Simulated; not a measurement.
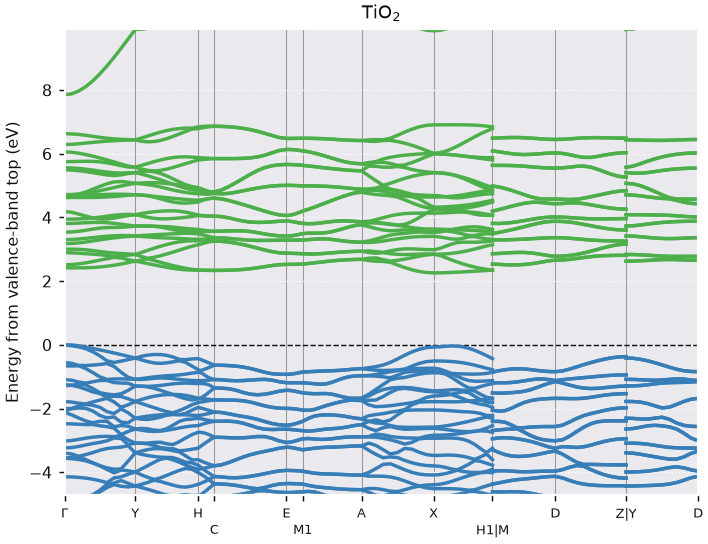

Band structure. Energies are counted from the top of the valence band.

The material is TiO2, space group P2_1/c, 12 atoms in the cell; a = 4.81 Å, b = 4.87 Å, c = 5.04 Å, α = 90.00°, β = 99.86°, γ = 90.00°.

PBEsol, built-in PAW, no spin polarisation, no spin-orbit coupling, 6×6×6 k mesh, 420 eV cutoff.

What does the band structure say about the gap?

Answer. A semiconductor. The gap along this path is 2.26 eV, from the valence-band top at Γ to the conduction-band bottom at X; the smallest direct gap, between X and H1, is only slightly larger at 2.31 eV. At C the lowest conduction band lies only 0.08 eV higher. At X the top valence band lies only 0.07 eV lower.

What are the direct gaps at E, X and M1?

Answer. The direct gaps are 3.45 eV at E, 2.33 eV at X and 3.39 eV at M1.

How many bands meet at the valence-band top?

Answer. The top valence level at Γ is a single band, not degenerate (spin aside). The next level lies only 0.01 eV lower.

The PAW data sets were made with another functional. LDA, GGA and most meta-GGA functionals understate gaps. The cell is at −4 GPa in this functional. The usual form of TiO2 is rutile or anatase. In reduced coordinates of the cell that was run, Y is (0, 0, 0.5), H is (−0.431, 0, 0.577), C is (−0.5, 0, 0.5), E is (−0.5, 0.5, 0.5), M1 is (−0.569, 0.5, 0.423), A is (−0.5, 0.5, 0), X is (−0.5, 0, 0), H1 is (−0.569, 0, 0.423), M is (−0.431, 0.5, 0.577), D is (0, 0.5, 0.5) and Z is (0, 0.5, 0).

The PBEsol band structure behind this (12 atoms in its input) took 23 s of wall time on 4 threads of Arm Neoverse V2, with a peak memory of 1 GiB. Command: `dft run input.yaml --threads 4 --pin off --max-ram 11264MiB --backend cpu --events-out ev --progress --plain --runs-dir out`. The host was shared with other jobs. The program was a development build.
